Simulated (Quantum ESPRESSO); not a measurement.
# Energy of AlRu along an even scaling of the cell

System: AlRu (Pm-3m, 2 atoms in the cell).
Method: Kohn-Sham DFT of a periodic cell, r2SCAN, SG15 PBE 1.2, no spin polarisation (Quantum ESPRESSO 7.5).

The 7 runs differ only in the geometry, by an even scaling of the cell at fixed fractional positions. The structure derives from an entry of the Crystallography Open Database.

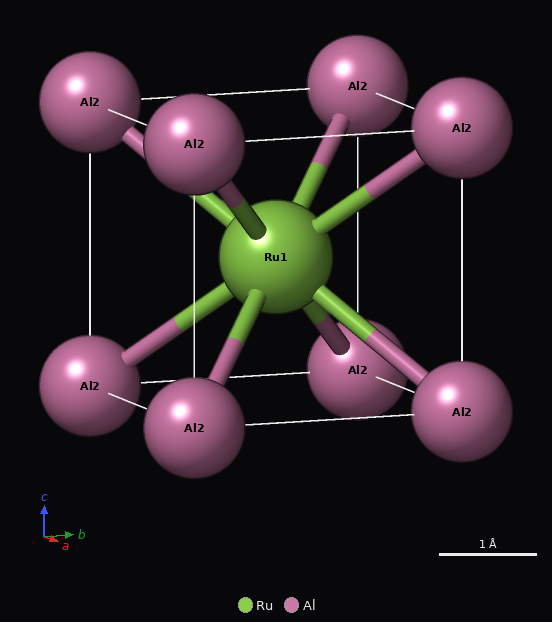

Figure 1. The structure of run 4 (ball-and-stick view of the cell of the calculation, seen slightly off an axis; atoms are numbered from 1 in the order of the input). An atom can appear more than once, as a periodic image.

**Input of run 4**
```
&CONTROL
  calculation = 'scf'
  prefix = 'pwscf'
  outdir = './tmp'
  pseudo_dir = './pseudo'
  tprnfor = .true.
  tstress = .true.
  disk_io = 'nowf'
/
&SYSTEM
  ibrav = 0
  nat = 2
  ntyp = 2
  ecutwfc = 75
  nbnd = 21
  input_dft = 'r2scan'
  occupations = 'smearing'
  smearing = 'fd'
  degauss = 0.00367493
  nosym = .true.
  nr1 = 32
  nr2 = 32
  nr3 = 32
/
&ELECTRONS
  conv_thr = 1d-08
  electron_maxstep = 120
  mixing_beta = 0.5
/
ATOMIC_SPECIES
Ru   101.0700 Ru_ONCV_PBE-1.2.upf
Al    26.9815 Al_ONCV_PBE-1.2.upf
CELL_PARAMETERS angstrom
   2.9916000000    0.0000000000    0.0000000000
   0.0000000000    2.9916000000    0.0000000000
   0.0000000000    0.0000000000    2.9916000000
ATOMIC_POSITIONS crystal
Ru     0.5000000000    0.5000000000    0.5000000000
Al     0.0000000000    0.0000000000    0.0000000000
K_POINTS automatic
7 7 7 0 0 0
```

Command:
```bash
OMP_NUM_THREADS=1 mpirun -n 2 pw.x -nk 2 -in pw.in > pw.out
```

Lattice vectors (Å) and fractional positions of run 4:
```
   2.991600    0.000000    0.000000
   0.000000    2.991600    0.000000
   0.000000    0.000000    2.991600
Ru  0.500000  0.500000  0.500000
Al  0.000000  0.000000  0.000000
```

Run 2 differs from it as follows:
```diff
-   2.9916000000    0.0000000000    0.0000000000
-   0.0000000000    2.9916000000    0.0000000000
-   0.0000000000    0.0000000000    2.9916000000
+   2.9511680166    0.0000000000    0.0000000000
+   0.0000000000    2.9511680166    0.0000000000
+   0.0000000000    0.0000000000    2.9511680166
```

**Results, with one run withheld**

```csv
run,volume per atom (Å³),"free energy per atom, from the lowest run given (meV)",pressure (GPa)
1,12.584,24.99,12.84
2,12.851,?,?
3,13.119,0.11,2.30
4,13.387,0.00,−2.20
5,13.655,7.02,−6.24
6,13.922,20.44,−9.87
7,14.190,39.59,−13.12
```

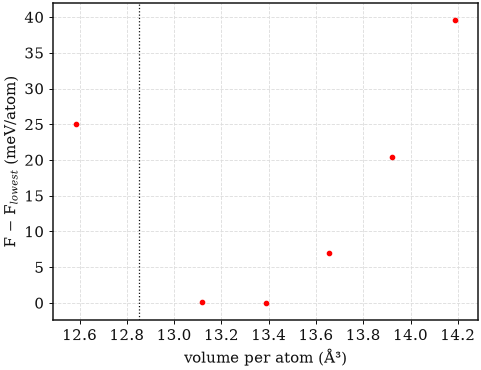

Figure 2. Free energy per atom of the runs given; the dotted line marks run 2.

Fit the runs given and predict run 2.

A cubic polynomial in V^(−2/3) (the Birch–Murnaghan form), fitted to the 6 runs given, misses them by at most 0.02 meV per atom. With x = V^(−2/3) − 0.17674 Å⁻², it reads F = 1.2131 − 2331.8 x + 6.4568e+05 x² + 6.2492e+05 x³ (meV per atom). At run 2 it gives 8.16 meV per atom, and the run itself gives 8.15. The slope of the fit gives a pressure −dF/dV of 7.37 GPa there, and the run prints 7.29 GPa. The two needn't agree exactly: the fit is approximate, and the printed stress carries an error of its own. The fit has its minimum at 13.255 Å³ per atom, where V d²F/dV² gives 222 GPa: the bulk modulus at this level, since symmetry fixes the shape and the positions.

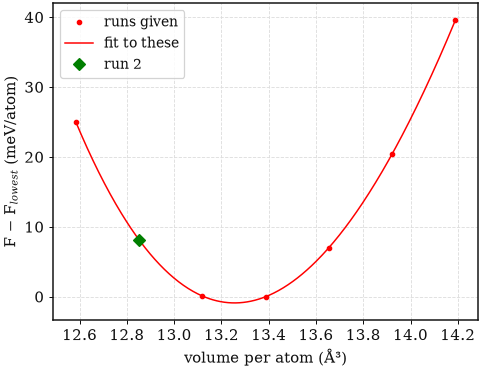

Figure 3. The fit and the withheld run.

**Some lines of the output (run 2)**
```
[...]
     number of k points=   172  Fermi-Dirac smearing, width (Ry)=  0.0037
     total energy              =    -327.17272356 Ry
     total energy              =    -327.22792275 Ry
     total energy              =    -327.23157495 Ry
     total energy              =    -327.23299817 Ry
     total energy              =    -327.23331398 Ry
     total energy              =    -327.23332887 Ry
     total energy              =    -327.23332915 Ry
     total energy              =    -327.23332919 Ry
     the Fermi energy is    18.9805 ev
!    total energy              =    -327.23332919 Ry
     The total energy is F=E-TS. E is the sum of the following terms:
     Computing stress (Cartesian axis) and pressure
          total   stress  (Ry/bohr**3)                   (kbar)     P=       72.93
```

Notes: Further notes kept with the run: potentials made for another functional. Notes on the run: SCF correction compared to forces is large. Points of doubt noted for this run: coarse mesh; potentials made for another functional.

Run times: 7 timed runs behind this (r2SCAN single point; inputs of 2 atoms) took 81 to 85 s of wall time each (median 82 s), on 2 MPI ranks of Arm Neoverse V1. The hosts were shared with other jobs.
